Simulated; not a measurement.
Al5P6: single-point calculation

The run: single-point calculation of Al5P6 (slab, 11 atoms in the cell). Method and program: DFT, PBEsol, plane waves, PAW, no spin polarisation.

The structure derives from an entry of the Crystallography Open Database. Figures and captions count atoms from 1; the log counts them from 0 in places.

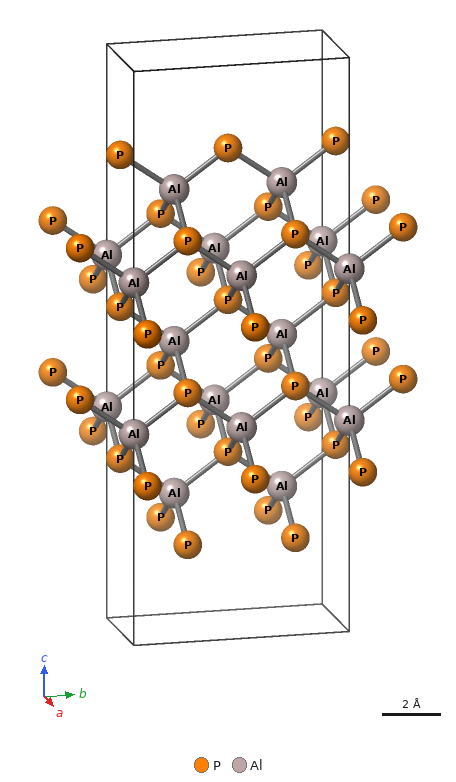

**Figure 1.** The structure (ball-and-stick view of the 1 × 2 repeat of the cell, with the vacuum cut short, seen slightly off an axis; bonded neighbours outside the cell are drawn too).

### Input
```yaml
crystal:
  lattice:
    - [3.8681183841, 0.0, 0.0]
    - [0.0, 3.8681183841, 0.0]
    - [0.0, 0.0, 28.675863699]
  atoms:
    - { symbol: P, position: [0.0, 0.5, 0.2615439967] }
    - { symbol: Al, position: [0.5, 0.5, 0.3092351973] }
    - { symbol: P, position: [0.5, 0.0, 0.356926398] }
    - { symbol: Al, position: [0.0, 0.0, 0.4046175987] }
    - { symbol: P, position: [0.0, 0.5, 0.4523087993] }
    - { symbol: Al, position: [0.5, 0.5, 0.5] }
    - { symbol: P, position: [0.5, 0.0, 0.5476912007] }
    - { symbol: Al, position: [0.0, 0.0, 0.5953824013] }
    - { symbol: P, position: [0.0, 0.5, 0.643073602] }
    - { symbol: Al, position: [0.5, 0.5, 0.6907648027] }
    - { symbol: P, position: [0.5, 0.0, 0.7384560033] }
basis:
  ecutwfc: 420
  xc_grid: 4
kpoints:
  mp_grid: { grid: [7, 7, 1] }
hamiltonian:
  xc: pbesol
scf:
  occupations: { method: gaussian, width: 0.05 }
output:
  forces: true
  eigenvalues: true
  stress: true
efield:
  axis: 3
  dipole_correction: true
  ramp_width: 0.04
```

Run on 1 thread of Intel Xeon (Sapphire Rapids), 32 GiB of memory available, shared host.

Launched with:
```bash
dft run input.yaml --threads 1 --pin off --max-ram 2560MiB --backend cpu --events-out ev --progress --plain --runs-dir out
```

### The program's output
```
Engine: dft, x86_64-unknown-linux-gnu
Pseudopotentials: kind: paw
Pseudopotential: P, paw, valence charge 5, recommended cutoff 420 eV (normal), P.paw
Pseudopotential: Al, paw, valence charge 3, recommended cutoff 420 eV (normal), Al.paw
Functional definition: PBEsol
  exchange = pbesol_x
  correlation = pbesol_c
Crystal: 11 atoms, lattice volume = 429.058 Å³
Basis set: ecut = 420 eV, 8439 PW (Γ), exchange–correlation on 108×108×768 points (64 copies of the dense FFT grid, shifted against one another)
Bands: 34, of which v1, the nominal top of the filled ones, is band 23 counted from 1 (22 counted from 0)
Symmetry: 4 space group operations
k-points: 16 of 49
Non-local potential: P, projectors of the file, l = 0: 2, l = 1: 2, l = 2: 2
Non-local potential: Al, projectors of the file, l = 0: 2, l = 1: 2, l = 2: 1
PAW form: soft (Blöchl's): semilocal exchange-correlation on the pseudo side does not see the compensation charge
PAW frozen core: P, regenerated for the run's functional, and the local potential with it (the file was generated under x = pbe(κ = 0.804, μ = 0.2195149727645171), c = pbe(β = 0.06672455060314922))
PAW frozen core: Al, regenerated for the run's functional, and the local potential with it (the file was generated under x = pbe(κ = 0.804, μ = 0.2195149727645171), c = pbe(β = 0.06672455060314922))
PAW one-centre angular grid: P, 110 points (default); XC on 64 Gauss nodes
PAW one-centre angular grid: Al, 110 points (default); XC on 64 Gauss nodes
Initial density: superposition of atomic densities (neutral atoms: chi_scale 0, normalization atom), corrected by the library's trained network
Initial wavefunctions: pseudopotential atomic-orbital guess
Functional: x = pbesol(κ = 0.804, μ = 0.12345679012345678), c = pbesol(β = 0.046)
SCF iter   1: F=—  HF=-7064.440033 eV  |F-HF|=—  |Δ(HF+E_count)|=         —  Δρ=4.21e-3  dr2=4.10e-1  ethr=1.77e-3  p=0.000 e·Å  D=8.36e-14 V/Å  ΔV_dip=-0.00 eV  dr2_dipole=2.94e-5  V_vac-E_F(+/−)=6.56/6.56 eV  ⟨swp⟩=9.4  Hψ=3708  notcnv=0  defer=32
efield: sawtooth ramp at fractional position 0.9800 (placed from the atoms, in the widest stretch of the axis that holds none; the zero of the levels goes with the place), width 0.0400; the density the first Hamiltonian is built on has a dipole p = 0.000 e·Å; the dipole correction subtracts the counter field D = 8.36e-14 V/Å, which shifts the + side's vacuum level by -0.00 eV against the − side's; the planar-averaged density in the ramp window peaks in size at 1.0e-5 e/Å³
preconditioner: auto → LDOS  [metal: Δε(μ)=0.035 eV  Ē_g=7.924 eV  σ=0.050 eV  W_gap=0.38  n_scr=52 (ndim 8)  ℏωp=12.0 eV  f_vac=0.402  D(μ)=7.17/eV (n_scr^D=34)  β→1.0]
SCF iter   2: F=—  HF=-7064.391992 eV  |F-HF|=—  |Δ(HF+E_count)|=   4.80e-2  Δρ=2.53e-3  dr2=7.62e-2  ethr=9.12e-4  p=0.000 e·Å  D=4.17e-5 V/Å  ΔV_dip=-0.00 eV  dr2_dipole=1.58e-4  V_vac-E_F(+/−)=6.51/6.51 eV  ⟨swp⟩=2.6  Hψ=845  notcnv=0  defer=60
SCF iter   3: F=—  HF=-7064.389946 eV  |F-HF|=—  |Δ(HF+E_count)|=   2.05e-3  Δρ=1.80e-3  dr2=7.59e-2  ethr=1.69e-4  p=0.000 e·Å  D=4.41e-6 V/Å  ΔV_dip=-0.00 eV  dr2_dipole=1.59e-5  V_vac-E_F(+/−)=6.48/6.48 eV  ⟨swp⟩=3.0  Hψ=852  notcnv=0  defer=81
SCF iter   4: F=—  HF=-7064.385206 eV  |F-HF|=—  |Δ(HF+E_count)|=   4.74e-3  Δρ=5.13e-4  dr2=9.74e-3  ethr=1.69e-4  p=-0.000 e·Å  D=-9.69e-6 V/Å  ΔV_dip=0.00 eV  dr2_dipole=1.04e-6  V_vac-E_F(+/−)=6.48/6.48 eV  ⟨swp⟩=1.0  Hψ=463  notcnv=0  defer=81
SCF iter   5: F=—  HF=-7064.384381 eV  |F-HF|=—  |Δ(HF+E_count)|=   8.25e-4  Δρ=2.30e-4  dr2=8.90e-4  ethr=2.16e-5  p=-0.000 e·Å  D=-4.04e-6 V/Å  ΔV_dip=0.00 eV  dr2_dipole=9.60e-8  V_vac-E_F(+/−)=6.47/6.47 eV  ⟨swp⟩=1.8  Hψ=532  notcnv=0  defer=81
SCF iter   6: F=—  HF=-7064.384304 eV  |F-HF|=—  |Δ(HF+E_count)|=   7.66e-5  Δρ=8.55e-5  dr2=1.49e-4  ethr=1.98e-6  p=-0.000 e·Å  D=-6.77e-6 V/Å  ΔV_dip=0.00 eV  dr2_dipole=7.38e-7  V_vac-E_F(+/−)=6.46/6.46 eV  ⟨swp⟩=2.4  Hψ=755  notcnv=0  defer=81
SCF iter   7: F=—  HF=-7064.384301 eV  |F-HF|=—  |Δ(HF+E_count)|=   3.41e-6  Δρ=2.59e-5  dr2=6.22e-6  ethr=3.31e-7  p=0.000 e·Å  D=4.42e-6 V/Å  ΔV_dip=-0.00 eV  dr2_dipole=7.71e-7  V_vac-E_F(+/−)=6.45/6.46 eV  ⟨swp⟩=2.6  Hψ=767  notcnv=0  defer=81
SCF iter   8: F=—  HF=-7064.384217 eV  |F-HF|=—  |Δ(HF+E_count)|=   8.36e-5  Δρ=1.08e-5  dr2=1.55e-6  ethr=1.38e-8  p=-0.000 e·Å  D=-2.97e-6 V/Å  ΔV_dip=0.00 eV  dr2_dipole=2.11e-7  V_vac-E_F(+/−)=6.45/6.45 eV  ⟨swp⟩=2.3  Hψ=939  notcnv=0  defer=81
SCF iter   9: F=—  HF=-7064.384217 eV  |F-HF|=—  |Δ(HF+E_count)|=   3.60e-8  Δρ=4.11e-6  dr2=2.00e-7  ethr=3.43e-9  p=-0.000 e·Å  D=-4.48e-7 V/Å  ΔV_dip=0.00 eV  dr2_dipole=1.77e-9  V_vac-E_F(+/−)=6.45/6.45 eV  ⟨swp⟩=2.4  Hψ=768  notcnv=0  defer=81
SCF iter  10: F=-7064.384217 eV  HF=-7064.384217 eV  |F-HF|=8.45e-9  |Δ(HF+E_count)|=   3.82e-8  Δρ=1.75e-6  dr2=3.89e-8  ethr=2.22e-10  p=-0.000 e·Å  D=-3.54e-7 V/Å  ΔV_dip=0.00 eV  dr2_dipole=1.42e-9  V_vac-E_F(+/−)=6.45/6.45 eV  ⟨swp⟩=16.0  Hψ=3716  notcnv=0
SCF 1 converged in 10 iterations: F = -7064.384217 eV  dr2 = 3.89e-8
  greatest PAW one-centre occupation: 0.815 electrons in one spin orbital (limit 2), on the P atom at site 0 (counted from 0), in its partial waves of l = 0
```

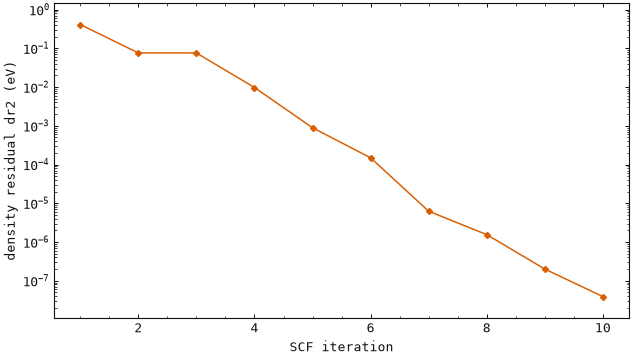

**Figure 2.** Convergence of the self-consistent field: density residual dr2 against the SCF iteration. The residual falls at every step.

```
SCF converged after 10 iterations
Free energy (F): -7064.384217 eV
Harris-Foulkes:  -7064.384217 eV  (|F-HF|=8.45e-9)
Internal energy: -7064.371293 eV  (E = F + TS)
E sigma→0 (E₀):  -7064.377755 eV
Entropy (-TS):   -0.012924 eV (-1.175 meV/atom)
Fermi energy:    -0.452552 eV
Dipole field:    D = 0.000034 V/Å  (p = 0.000081 e·Å, saw-weighted, corrected)
Work function:   Φ+ = 6.4523 eV   Φ− = 6.4533 eV
Levels:          The Fermi level and band energies are counted from a zero that moves with the ramp; work functions are not
--- Per-component energies (eV) ---
  E_band       = -213.382829
  E_kinetic    = 528.221207
  E_local      = -12983.722881  (includes V_loc(G=0)·N_el)
  E_nonlocal   = 258.326521
  E_hartree    = 6275.059699
  E_xc         = -556.729407
  E_vxc        = -501.562913  (∫ρ·V_xc dr)
  E_paw        = -5599.323508  (= ΣΔE_a)
  E_vpaw       = -64.756759  (= ΣTr[D̂ρ^β])
  E_aug_tail   = 0.000007  (compensation charges beyond the density's cutoff)
  E_efield     = 0.000000  (sawtooth field / dipole correction)
  E_vefield    = 0.000000  (∫n·V_field dr)
  E_ewald      = 5013.424798
  E_core_change = 0.372272  (= ΣΔE_core)
  E_smearing   = -0.012924  (= −TS)
  E_closure    = 0.000000  (closes the sum)
  Σ components = -7064.384217   (vs F -7064.384217, Δ=0.00e0)
--- Forces (eV/Å), atoms counted from 1 ---
  atom   1  P      0.00000000     0.00000000     0.29206373
  atom   2  Al     0.00000000     0.00000000    -0.37633148
  atom   3  P      0.00000000     0.00000000     0.21867223
  atom   4  Al     0.00000000     0.00000000    -0.17675424
  atom   5  P      0.00000000     0.00000000     0.03634426
  atom   6  Al     0.00000000     0.00000000    -0.00000299
  atom   7  P      0.00000000     0.00000000    -0.03633873
  atom   8  Al     0.00000000     0.00000000     0.17674997
  atom   9  P      0.00000000     0.00000000    -0.21866482
  atom  10  Al     0.00000000     0.00000000     0.37633327
  atom  11  P      0.00000000     0.00000000    -0.29206659
  max |Σ_I F_I| component: 4.61e-6 eV/Å
--- Stress (GPa, compression-positive) ---
       -0.874602       0.000000       0.000000
        0.000000      -0.874577       0.000000
        0.000000       0.000000      -0.300303
  P = ⅓ Tr σ = -0.6832 GPa (-6.832 kbar)
--- Band table (eV; the first three rows and the last of 16) ---
  k-point 0: bands = ["-11.9748", "-11.5435", "-10.9898", "-10.3532", "-9.4647", "-9.3441", "-5.4489", "-4.3758", "-3.1704", "-2.5980", "-2.5980", "-2.1814", "-2.1814", "-1.9535", "-1.6635", "-1.6635", "-1.0976", "-1.0976", "-0.7687", "-0.5074", "-0.5074", "-0.3808", "0.6691", "0.6691", "1.1176", "1.7029", "2.1189", "2.2950", "2.9979", "3.0140", "3.0757", "3.6501", "3.8646", "3.8721"]
  k-point 1: bands = ["-11.8282", "-11.4074", "-10.8728", "-10.2724", "-9.4106", "-9.3019", "-5.4211", "-4.5714", "-3.6882", "-3.2162", "-2.7797", "-2.5557", "-2.4780", "-2.0751", "-1.9238", "-1.6948", "-1.5821", "-1.0617", "-1.0152", "-0.5532", "-0.5139", "-0.4347", "0.2334", "0.7237", "1.5417", "2.2027", "2.8730", "2.9536", "3.2920", "3.3700", "3.6173", "4.0238", "4.2311", "4.4181"]
  k-point 2: bands = ["-11.4115", "-11.0325", "-10.5765", "-10.1296", "-9.3853", "-9.1653", "-5.5414", "-5.2720", "-4.6956", "-4.1481", "-3.5455", "-3.4251", "-2.6349", "-2.1418", "-1.9808", "-1.7900", "-1.4272", "-1.3892", "-1.0325", "-0.7541", "-0.6262", "-0.5633", "-0.2748", "0.8429", "2.0927", "2.6385", "2.8971", "3.0004", "3.5295", "4.3433", "4.5117", "4.5779", "4.6911", "4.8271"]
  k-point 15: bands = ["-9.9504", "-9.8345", "-9.7228", "-9.7155", "-8.7214", "-8.7212", "-5.7705", "-5.5924", "-5.5290", "-5.1646", "-5.1313", "-3.7442", "-3.7385", "-3.1365", "-3.1287", "-2.8914", "-2.8667", "-2.6524", "-2.4767", "-2.4766", "-1.0914", "-1.0855", "-0.9724", "-0.9024", "1.6055", "1.6829", "2.3556", "2.5057", "2.9152", "3.2202", "3.5497", "3.9067", "4.2038", "4.7935"]
```

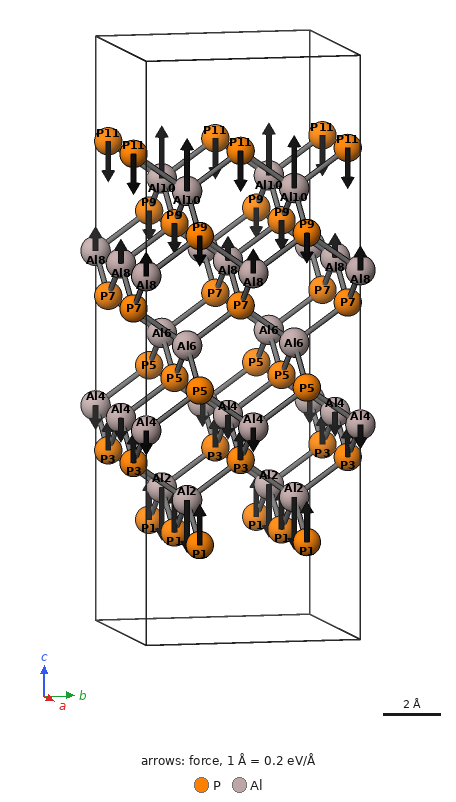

**Figure 3.** Forces on the atoms as black arrows (ball-and-stick view of the 2 × 2 repeat of the cell, with the vacuum cut short, seen slightly off an axis; atoms are numbered from 1 in the order of the input). The largest act on Al2, Al10 (0.38 eV/Å); P1, P11 (0.29 eV/Å); P3, P9 (0.22 eV/Å); Al4, Al8 (0.18 eV/Å). The geometry is not a stationary point of this energy.

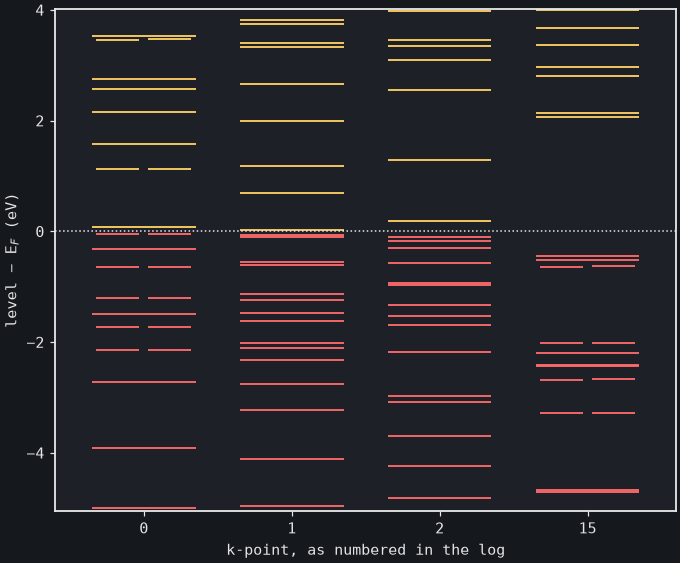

**Figure 4.** Kohn–Sham levels near the Fermi level (dotted) at the few k-points that the log prints; levels within 0.02 eV of each other stand side by side. The system is metallic on the full mesh.

### Results in brief

| quantity | value |
| --- | --- |
| outcome | converged |
| electrons treated | 45 |
| free energy | −7064.3842 eV |
| Fermi energy | −0.453 eV |
| gap on the k-point mesh | none (metallic) |
| largest force (length of the vector) | 0.376 eV/Å |
| wall time | 19 s |
| peak memory | 0.88 GiB |

### Notes

Settings chosen away from the usual ones: basis.xc_grid set to 4.
